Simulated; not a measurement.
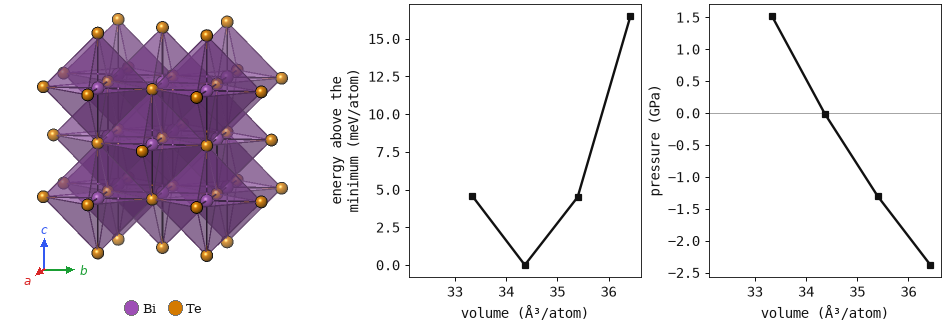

Plotted: energy above the minimum and pressure against volume for BiTe, space group Fm-3m (No. 225). The conventional cell is drawn beside the plot.

Cell as given: a = 4.598 Å, b = 4.598 Å, c = 4.598 Å, α = 60.00°, β = 60.00°, γ = 60.00°; 2 atoms.

Computed with an electronic-structure code: third-order Birch-Murnaghan fit to density functional energies at scaled volumes of the given relaxed cell, shape and atoms relaxed at each volume (as far as symmetry leaves them free); energies count from the fitted minimum; plane waves with PAW datasets, Γ-centred k mesh. Level: PBE, no spin polarisation.

wave cutoff 420 eV; k mesh 12×12×12; occupations Gaussian; smearing width 0.1 eV.

The point at volume 32.304 Å³/atom is left out of the plot. What does the calculation give there?

| volume (Å³/atom) | energy above the minimum (meV/atom) | pressure (GPa) |
| --- | --- | --- |
| 32.304 | 19.9 | 3.33 |

Cost: 5 of the runs behind this (inputs of 2 atoms) took 2.6 to 4.2 s of wall time each (median 2.9 s), on 1 to 2 threads of AMD EPYC 9R45 (Zen 5) or Intel Xeon 6975P-C (Granite Rapids). The hosts were shared, and the program was a development build.
